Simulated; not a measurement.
Run report: Si$_{16}$BO$_{31}$ (charge −1), single-point calculation (part 2 of 2)

The same run, continued: Si$_{16}$BO$_{31}$ (defect cell, 48 atoms in the cell, total charge −1); DFT PBE, scalar-relativistic, plane waves, PAW, spin-polarised; cutoff 420 eV, 1×2×1 k-mesh, Gaussian smearing of 0.05 eV, collinear spins. The structure derives from an entry of the Crystallography Open Database.

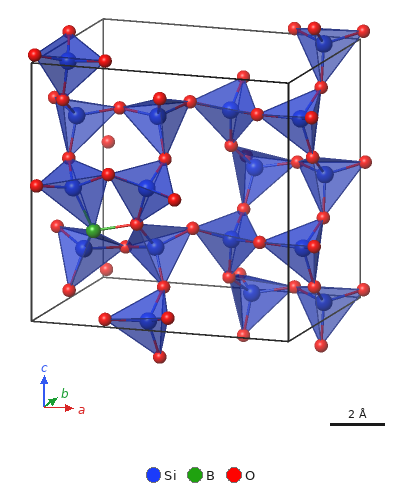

Fig. 1: The structure as given in the input (polyhedral view of the cell of the calculation, seen slightly off an axis; polyhedra are completed across the faces of the cell). An atom can appear more than once, as a periodic image.

Log, continued:
```
--- Per-component energies (eV) ---
  E_band       = -1695.236084
  E_kinetic    = 6302.173161
  E_local      = -21810.275012  (includes V_loc(G=0)·N_el)
  E_nonlocal   = 1886.379743
  E_hartree    = 8427.554032
  E_xc         = -3230.599572
  E_vxc        = -3742.485984  (∫ρ·V_xc dr)
  E_paw        = -13214.836751  (= ΣΔE_a)
  E_vpaw       = -1186.214331  (= ΣTr[D̂ρ^β])
  E_aug_tail   = 0.079686  (compensation charges beyond the density's cutoff)
  E_ewald      = -6322.889439
  E_smearing   = -0.000008  (= −TS)
  E_closure    = 0.000000  (closes the sum)
  E_deformation_potential = -8.973722  (in the stress; not in F)
  Σ components = -27962.414160   (vs F -27962.414160, Δ=0.00e0)
--- Forces (eV/Å), atoms counted from 1 ---
  atom   1  Si     1.10907575    -1.55980201     1.42773913
  atom   2  Si    -0.12232011     0.09530671     0.16048915
  atom   3  Si     0.07648455    -0.38245032    -0.45843883
  atom   4  Si    -0.15864677     0.23101363    -0.10081029
  atom   5  Si    -0.61208221     0.03813616     0.41302361
  atom   6  Si    -0.92332090     0.01762747    -0.81468296
  atom   7  Si     0.44420341    -0.29845365     0.18564006
  atom   8  Si     0.18532577    -0.02708827    -0.08180311
  atom   9  Si    -1.00305429    -0.76987369     0.45989872
  atom  10  Si     0.34456522     0.14593080     0.18161080
  atom  11  Si    -0.11637638    -0.27164154    -0.19967552
  atom  12  Si     0.56802477     0.33666936    -0.10234162
  atom  13  Si     0.32620277     0.28723715     1.00206438
  atom  14  Si     0.66671265     0.61026914    -2.17594418
  atom  15  Si    -0.24492633    -0.14052688     0.11963060
  atom  16  Si    -0.10455523    -0.00199168    -0.06963050
  atom  17  B     -1.06452962    -0.47796211    -0.39552727
  atom  18  O      0.04631108     0.01722209    -0.12066040
  atom  19  O     -0.06172853    -0.01402563    -0.01975934
  atom  20  O      0.01401895    -0.10000043     0.09926459
  atom  21  O      0.34180990     0.02542000    -0.32896878
  atom  22  O      0.15956122     0.27299108     0.34703435
  atom  23  O     -0.16713654    -0.01544372     0.01083142
  atom  24  O     -0.06695059    -0.05615109    -0.09108584
  atom  25  O      1.30412217     0.55013804     0.33267982
  atom  26  O     -0.10840295     0.08003077    -0.16229420
  atom  27  O      0.14282771     0.08726728    -0.09553750
  atom  28  O     -0.10184919    -0.13663060     0.12424155
  atom  29  O     -0.46674364     0.24566408    -0.77990473
  atom  30  O     -0.39642036     0.38817465     1.13502017
  atom  31  O      0.07811089    -0.00331578    -0.00686381
  atom  32  O      0.02530100    -0.00821726    -0.06190661
  atom  33  O      0.35342642     0.56732829    -0.29045158
  atom  34  O     -0.08750155     0.02596884    -0.02617053
  atom  35  O      0.06118306     0.12592595     0.08793301
  atom  36  O     -0.12109733     0.00912920     0.04281066
  atom  37  O      0.28871104    -0.06378073    -0.50353676
  atom  38  O      0.40683434    -0.00679536     0.63848531
  atom  39  O     -0.13014413     0.01304639    -0.02139797
  atom  40  O     -0.03783976    -0.04054599     0.02180793
  atom  41  O      0.25001474    -0.14431182    -0.04324488
  atom  42  O     -0.82366508     0.68412401    -0.19218670
  atom  43  O      0.39234236    -0.20681753     0.08854333
  atom  44  O     -0.17905716     0.18372320     0.06861371
  atom  45  O     -0.30033121    -0.27706595    -0.19753792
  atom  46  O     -0.65169863    -0.47124021     0.37891257
  atom  47  O      0.38164993     0.28885969    -0.04429683
  atom  48  O      0.08357057     0.14692495     0.05838088
  max |Σ_I F_I| component: 1.18e-5 eV/Å
--- Band table (eV) ---
  k-point 0 ↑: bands = ["-19.5120", "-19.0934", "-19.0626", "-19.0071", "-18.8894", "-18.5919", "-18.5853", "-18.5251", "-18.4505", "-18.3363", "-18.1917", "-18.0345", "-17.8838", "-17.7978", "-17.6721", "-17.5977", "-17.5958", "-17.5772", "-17.5498", "-17.5121", "-17.4950", "-17.4636", "-17.4338", "-17.4058", "-17.2991", "-17.2246", "-17.1294", "-17.0154", "-16.8382", "-16.7350", "-16.6182", "-9.2603", "-8.4202", "-8.3874", "-8.2417", "-7.8754", "-7.5199", "-7.3683", "-7.2869", "-7.1571",
      "-7.0037", "-6.6639", "-6.3823", "-6.1971", "-6.0790", "-5.9606", "-5.7760", "-5.6943", "-5.4681", "-5.4194", "-5.3695", "-5.3035", "-5.2806", "-5.2379", "-5.1417", "-5.1241", "-5.0449", "-4.8704", "-4.7781", "-4.3626", "-4.3232", "-4.2562", "-4.1004", "-3.7610", "-3.5594", "-3.5448", "-3.3432", "-3.2362", "-3.2049", "-3.1545", "-2.8925", "-2.8163", "-2.7807", "-2.6878", "-2.6245", "-2.6144", "-2.5761", "-2.4522", "-2.4280", "-2.3917",
      "-2.3212", "-2.2050", "-2.1365", "-2.0947", "-2.0622", "-2.0343", "-1.9874", "-1.9262", "-1.8662", "-1.8531", "-1.8218", "-1.8133", "-1.7663", "-1.6789", "-1.6740", "-1.6408", "-1.5697", "-1.5690", "-1.5037", "-1.4402", "-1.4009", "-1.3484", "-1.2915", "-1.2754", "-1.2289", "-1.1693", "-1.1282", "-1.0769", "-1.0069", "-0.9372", "-0.9326", "-0.8912", "-0.8524", "-0.8360", "-0.7305", "-0.6056", "-0.5119", "-0.4944", "-0.4748", "-0.4526",
      "-0.2711", "-0.1684", "-0.0269", "0.1520", "0.1871", "2.3174", "5.3396", "5.6471", "6.7682", "7.3605", "7.3835", "7.7312", "7.9303", "8.1785", "8.2782", "8.4744", "8.5436", "8.6484", "8.7639", "8.7871", "8.8495", "8.9175", "9.0008", "9.0434", "9.0718", "9.1791", "9.2529", "9.2844", "9.3601", "9.4032", "9.4435", "9.5287", "9.5735", "9.6843", "9.7739", "9.8002", "9.8913", "9.9460", "9.9903", "10.1037",
      "10.1935", "10.2397", "10.3260", "10.4246", "10.4459", "10.4861", "10.6611", "10.7131", "10.7798", "10.7978", "10.8611", "10.9770", "11.0396", "11.1155", "11.1350", "11.2951"]
  k-point 1 ↑: bands = ["-19.4374", "-19.2246", "-19.0627", "-19.0142", "-18.8849", "-18.5983", "-18.5735", "-18.5434", "-18.3565", "-18.2912", "-18.2375", "-18.0667", "-17.8468", "-17.8127", "-17.6751", "-17.6057", "-17.5866", "-17.5656", "-17.5342", "-17.5161", "-17.5007", "-17.4671", "-17.4340", "-17.3898", "-17.2974", "-17.2604", "-17.1290", "-17.0078", "-16.8470", "-16.7312", "-16.6285", "-8.9816", "-8.6905", "-8.4848", "-8.2160", "-8.0802", "-7.6027", "-7.4175", "-7.2012", "-6.9609",
      "-6.8283", "-6.5987", "-6.4819", "-6.1388", "-5.9701", "-5.8848", "-5.7930", "-5.5984", "-5.5302", "-5.4740", "-5.4223", "-5.3447", "-5.3067", "-5.2547", "-5.1238", "-5.1076", "-5.0332", "-4.8913", "-4.8145", "-4.4638", "-4.3054", "-4.2947", "-4.0945", "-3.7570", "-3.5788", "-3.5413", "-3.3670", "-3.2087", "-3.2024", "-3.1133", "-2.9381", "-2.8005", "-2.7531", "-2.6787", "-2.6064", "-2.6060", "-2.5690", "-2.4764", "-2.4625", "-2.4336",
      "-2.3011", "-2.2152", "-2.1548", "-2.1340", "-2.1035", "-2.0462", "-2.0168", "-1.9448", "-1.9096", "-1.8405", "-1.8029", "-1.7849", "-1.7220", "-1.6898", "-1.6564", "-1.6059", "-1.5569", "-1.5216", "-1.5034", "-1.4476", "-1.4180", "-1.3616", "-1.2905", "-1.2628", "-1.2298", "-1.1302", "-1.1069", "-1.0596", "-1.0143", "-1.0009", "-0.9298", "-0.8818", "-0.8433", "-0.7198", "-0.6912", "-0.6160", "-0.5737", "-0.5423", "-0.4364", "-0.3899",
      "-0.3193", "-0.1931", "-0.0327", "0.1487", "0.1812", "2.3119", "5.3615", "6.3220", "6.5190", "7.0683", "7.6016", "7.6415", "7.9729", "8.1814", "8.2653", "8.3644", "8.4047", "8.4810", "8.6464", "8.7562", "8.7785", "8.8280", "8.8820", "8.9398", "8.9878", "9.0202", "9.0843", "9.1534", "9.3093", "9.3660", "9.4031", "9.4566", "9.5016", "9.6372", "9.7350", "9.7463", "9.9308", "10.0285", "10.0437", "10.1933",
      "10.2070", "10.2625", "10.2825", "10.4297", "10.4547", "10.6039", "10.6388", "10.6908", "10.7592", "10.8822", "10.9809", "11.0506", "11.0795", "11.1494", "11.2346", "11.3891"]
  k-point 0 ↓: bands = ["-19.5120", "-19.0934", "-19.0626", "-19.0071", "-18.8894", "-18.5919", "-18.5853", "-18.5251", "-18.4505", "-18.3363", "-18.1917", "-18.0345", "-17.8838", "-17.7978", "-17.6721", "-17.5977", "-17.5958", "-17.5772", "-17.5498", "-17.5121", "-17.4950", "-17.4636", "-17.4338", "-17.4058", "-17.2991", "-17.2246", "-17.1294", "-17.0154", "-16.8382", "-16.7350", "-16.6182", "-9.2603", "-8.4202", "-8.3874", "-8.2417", "-7.8754", "-7.5199", "-7.3683", "-7.2869", "-7.1571",
      "-7.0037", "-6.6639", "-6.3823", "-6.1971", "-6.0790", "-5.9606", "-5.7760", "-5.6943", "-5.4681", "-5.4194", "-5.3695", "-5.3035", "-5.2806", "-5.2379", "-5.1417", "-5.1241", "-5.0449", "-4.8704", "-4.7781", "-4.3626", "-4.3232", "-4.2562", "-4.1004", "-3.7610", "-3.5594", "-3.5448", "-3.3432", "-3.2362", "-3.2049", "-3.1545", "-2.8925", "-2.8163", "-2.7807", "-2.6878", "-2.6245", "-2.6144", "-2.5761", "-2.4522", "-2.4280", "-2.3917",
      "-2.3212", "-2.2050", "-2.1365", "-2.0947", "-2.0622", "-2.0343", "-1.9874", "-1.9262", "-1.8662", "-1.8531", "-1.8218", "-1.8133", "-1.7663", "-1.6789", "-1.6740", "-1.6408", "-1.5697", "-1.5690", "-1.5037", "-1.4402", "-1.4009", "-1.3484", "-1.2915", "-1.2754", "-1.2289", "-1.1693", "-1.1282", "-1.0769", "-1.0069", "-0.9372", "-0.9326", "-0.8912", "-0.8524", "-0.8360", "-0.7305", "-0.6056", "-0.5119", "-0.4944", "-0.4748", "-0.4526",
      "-0.2710", "-0.1684", "-0.0269", "0.1520", "0.1871", "2.3174", "5.3396", "5.6472", "6.7682", "7.3605", "7.3835", "7.7312", "7.9303", "8.1785", "8.2782", "8.4744", "8.5436", "8.6484", "8.7640", "8.7871", "8.8495", "8.9175", "9.0008", "9.0434", "9.0718", "9.1791", "9.2529", "9.2844", "9.3601", "9.4032", "9.4435", "9.5287", "9.5735", "9.6843", "9.7739", "9.8002", "9.8913", "9.9460", "9.9903", "10.1037",
      "10.1935", "10.2397", "10.3260", "10.4246", "10.4459", "10.4861", "10.6611", "10.7131", "10.7798", "10.7978", "10.8611", "10.9770", "11.0396", "11.1155", "11.1350", "11.2951"]
  k-point 1 ↓: bands = ["-19.4374", "-19.2246", "-19.0627", "-19.0142", "-18.8849", "-18.5983", "-18.5735", "-18.5434", "-18.3565", "-18.2912", "-18.2375", "-18.0667", "-17.8468", "-17.8127", "-17.6751", "-17.6057", "-17.5866", "-17.5656", "-17.5342", "-17.5161", "-17.5007", "-17.4671", "-17.4340", "-17.3898", "-17.2974", "-17.2604", "-17.1290", "-17.0078", "-16.8470", "-16.7312", "-16.6284", "-8.9816", "-8.6905", "-8.4848", "-8.2160", "-8.0802", "-7.6027", "-7.4175", "-7.2012", "-6.9609",
      "-6.8283", "-6.5987", "-6.4819", "-6.1388", "-5.9701", "-5.8848", "-5.7930", "-5.5984", "-5.5302", "-5.4740", "-5.4223", "-5.3447", "-5.3067", "-5.2547", "-5.1238", "-5.1076", "-5.0332", "-4.8913", "-4.8145", "-4.4638", "-4.3054", "-4.2947", "-4.0945", "-3.7570", "-3.5788", "-3.5413", "-3.3670", "-3.2087", "-3.2024", "-3.1133", "-2.9381", "-2.8005", "-2.7531", "-2.6787", "-2.6064", "-2.6060", "-2.5690", "-2.4764", "-2.4625", "-2.4336",
      "-2.3011", "-2.2152", "-2.1548", "-2.1340", "-2.1035", "-2.0462", "-2.0168", "-1.9448", "-1.9096", "-1.8405", "-1.8029", "-1.7849", "-1.7220", "-1.6898", "-1.6564", "-1.6059", "-1.5569", "-1.5216", "-1.5034", "-1.4476", "-1.4180", "-1.3616", "-1.2905", "-1.2628", "-1.2298", "-1.1302", "-1.1069", "-1.0596", "-1.0143", "-1.0009", "-0.9298", "-0.8818", "-0.8433", "-0.7198", "-0.6912", "-0.6160", "-0.5737", "-0.5423", "-0.4364", "-0.3899",
      "-0.3193", "-0.1931", "-0.0326", "0.1487", "0.1813", "2.3120", "5.3616", "6.3220", "6.5191", "7.0683", "7.6016", "7.6415", "7.9729", "8.1814", "8.2653", "8.3644", "8.4047", "8.4810", "8.6464", "8.7562", "8.7785", "8.8280", "8.8820", "8.9398", "8.9878", "9.0202", "9.0843", "9.1534", "9.3093", "9.3660", "9.4031", "9.4566", "9.5016", "9.6373", "9.7350", "9.7463", "9.9308", "10.0285", "10.0437", "10.1933",
      "10.2070", "10.2625", "10.2825", "10.4297", "10.4547", "10.6039", "10.6388", "10.6908", "10.7592", "10.8822", "10.9809", "11.0506", "11.0795", "11.1494", "11.2346", "11.3891"]
--- Löwdin populations: 48 sites ---
  site symbol       q [e]    m [muB]
     0     Si      2.5526    -0.0000
     1     Si      2.2177    -0.0000
     2     Si      2.2280    -0.0000
     3     Si      2.2127    -0.0000
     4     Si      2.2114    -0.0000
     5     Si      2.2346    -0.0000
     6     Si      2.2269    -0.0000
     7     Si      2.2142    -0.0000
     8     Si      2.2357    -0.0000
     9     Si      2.2200    -0.0000
    10     Si      2.2212    -0.0000
    11     Si      2.2178    -0.0000
    12     Si      2.2271    -0.0000
    13     Si      2.5490    -0.0000
    14     Si      2.2208    -0.0000
    15     Si      2.2153    -0.0000
    16      B      3.8803     0.0001
    17      O      6.7942    -0.0000
    18      O      6.7962    -0.0000
    19      O      6.7945    -0.0000
    20      O      6.8007    -0.0000
    21      O      6.7903    -0.0000
    22      O      6.7934    -0.0000
    23      O      6.7959    -0.0000
    24      O      6.5951     0.0000
    25      O      6.7949    -0.0000
    26      O      6.7977    -0.0000
    27      O      6.7975    -0.0000
    28      O      6.8018     0.0000
    29      O      6.7955     0.0000
    30      O      6.7969    -0.0000
    31      O      6.7987    -0.0000
    32      O      6.7800     0.0000
    33      O      6.7921    -0.0000
    34      O      6.7940    -0.0000
    35      O      6.7906    -0.0000
    36      O      6.7831     0.0000
    37      O      6.7854     0.0000
    38      O      6.7890    -0.0000
    39      O      6.7926    -0.0000
    40      O      6.7879    -0.0000
    41      O      6.7778     0.0000
    42      O      6.7802    -0.0000
    43      O      6.7838    -0.0000
    44      O      6.7776    -0.0000
    45      O      6.7790     0.0000
    46      O      6.7759    -0.0000
    47      O      6.7858    -0.0000
  spilling = 0.014238 (of n_electrons = 254.000000)
--- Bader charges: 48 sites ---
  site symbol  charge [e]  shift [e]    m [muB]
     0     Si      2.9056     0.0150     0.0000
     1     Si      3.2843     0.0100     0.0000
     2     Si      3.2810     0.0104     0.0000
     3     Si      3.2857     0.0108     0.0000
     4     Si      3.2905     0.0104     0.0000
     5     Si      3.2558     0.0104     0.0000
     6     Si      3.2798     0.0106     0.0000
     7     Si      3.2854     0.0103     0.0000
     8     Si      3.2590     0.0105     0.0000
     9     Si      3.2829     0.0103     0.0000
    10     Si      3.2823     0.0103     0.0000
    11     Si      3.2866     0.0104     0.0000
    12     Si      3.2833     0.0109     0.0000
    13     Si      2.9135     0.0151     0.0000
    14     Si      3.2822     0.0109     0.0000
    15     Si      3.2858     0.0108     0.0000
    16      B     -1.3372     0.0140     0.0001
    17      O     -1.6551     0.0053     0.0000
    18      O     -1.6570     0.0055     0.0000
    19      O     -1.6565     0.0054     0.0000
    20      O     -1.6644     0.0051     0.0000
    21      O     -1.6547     0.0050     0.0000
    22      O     -1.6577     0.0054     0.0000
    23      O     -1.6572     0.0054     0.0000
    24      O     -1.6556     0.0053     0.0000
    25      O     -1.6537     0.0054     0.0000
    26      O     -1.6625     0.0054     0.0000
    27      O     -1.6565     0.0054     0.0000
    28      O     -1.6794     0.0053     0.0000
    29      O     -1.6584     0.0051     0.0000
    30      O     -1.6594     0.0054     0.0000
    31      O     -1.6590     0.0051     0.0000
    32      O     -1.6547     0.0057     0.0000
    33      O     -1.6581     0.0053     0.0000
    34      O     -1.6583     0.0052     0.0000
    35      O     -1.6563     0.0053     0.0000
    36      O     -1.6776     0.0054     0.0000
    37      O     -1.6565     0.0057     0.0000
    38      O     -1.6569     0.0055     0.0000
    39      O     -1.6574     0.0053     0.0000
    40      O     -1.6546     0.0047     0.0000
    41      O     -1.6541     0.0052     0.0000
    42      O     -1.6556     0.0052     0.0000
    43      O     -1.6507     0.0050     0.0000
    44      O     -1.6589     0.0050     0.0000
    45      O     -1.6693     0.0051     0.0000
    46      O     -1.6511     0.0051     0.0000
    47      O     -1.6494     0.0051     0.0000
  estimated error of the sums over rays = 5.6e-4 e
```

Summary:

| quantity | value |
| --- | --- |
| outcome | converged |
| electrons treated | 254 |
| free energy | −27962.4142 eV |
| Fermi energy | 5.505 eV |
| gap on the k-point mesh | 0.29 eV |
| net moment of the cell | 0.00 μB |
| integrated absolute moment | 0.00 μB |
| largest force (length of the vector) | 2.388 eV/Å |
| hardware | 4 threads of Arm Neoverse V2, 24 GiB of memory available, shared host |
| wall time | 2.3 min (CPU time 9.1 min) |
| peak memory | 2.4 GiB |

The program warns: starting moments were lost or changed. The cell is charged and computed with a neutralising background, so its energy and pressure depend on the cell and aren't those of a real crystal. The mesh needn't hold the band edges, so the true gap of this method can differ. The k-point mesh may be coarse for a cell of this size, so the results may not be converged.
